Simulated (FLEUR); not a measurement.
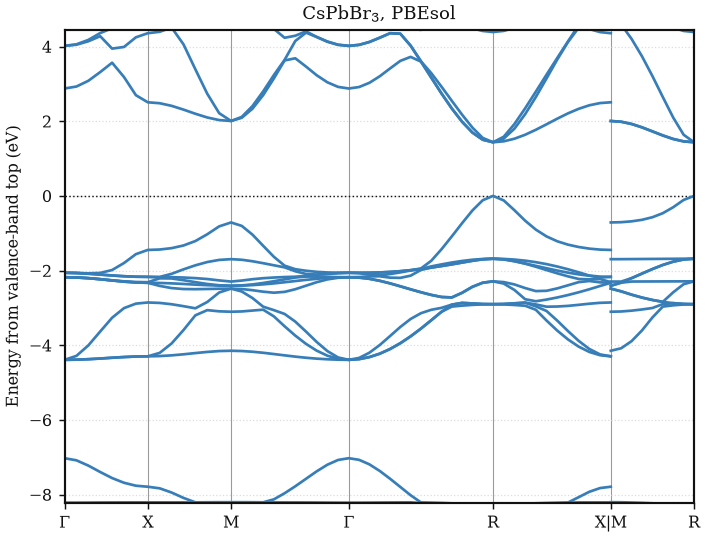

Band structure of cubic perovskite-type CsPbBr3, space group Pm-3m, 5 atoms in the cell (cubic a = 5.870 Å). Method: PBEsol, all-electron, no spin polarisation, no spin-orbit coupling, 5×5×5 k mesh (FLEUR). Energies are counted from the top of the valence band.

A semiconductor. The gap along this path is 1.44 eV and direct: both edges lie at R. The top valence level at R is a single band, not degenerate (spin aside). The top valence band spans 2.1 eV and the lowest conduction band 2.3 eV. The direct gaps are 1.44 eV at R, 4.93 eV at Γ and 2.72 eV at M.

Spin-orbit coupling is left out, which matters for Pb and Br. CsPbBr3 is cubic only at high temperature; at room temperature it is distorted.

Cost: the PBEsol band structure behind this (5 atoms in its input) needed 3.1 min of wall time on 4 MPI ranks of Arm Neoverse V1. The host was shared, so the time is rough.
